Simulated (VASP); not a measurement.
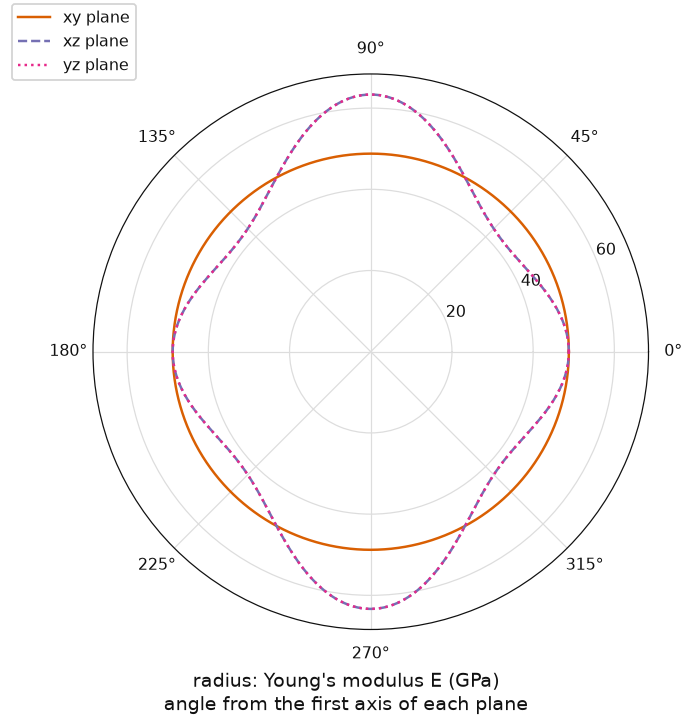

Plotted: Young's modulus as a function of direction in the xy, xz and yz planes.

How it was computed, with VASP 6.6.1: plane-wave DFT, no spin polarisation; elastic constants in Voigt order on the axes of the given cell. Level: PBE.

For which of these solids was it computed?
A. LuAs, Fm-3m (No. 225), 23.3 Å³/atom
B. CdS, P6_3mc (No. 186), 26.2 Å³/atom
C. AlP, F-43m (No. 216), 20.9 Å³/atom

Answer. B, CdS: E along x, y, z: 48.8, 48.8, 63.3 GPa. The others give: AlP, E along x, y, z: 85.9, 85.9, 85.9 GPa; LuAs, E along x, y, z: 182, 182, 182 GPa.

Timing: 3 timed runs behind this (PBE elastic-constant; inputs of 2 to 4 atoms) took 93 s to 27 min of wall time each, on one MPI rank of various Intel Xeon processors. The hosts were shared with other jobs, which can slow a run.
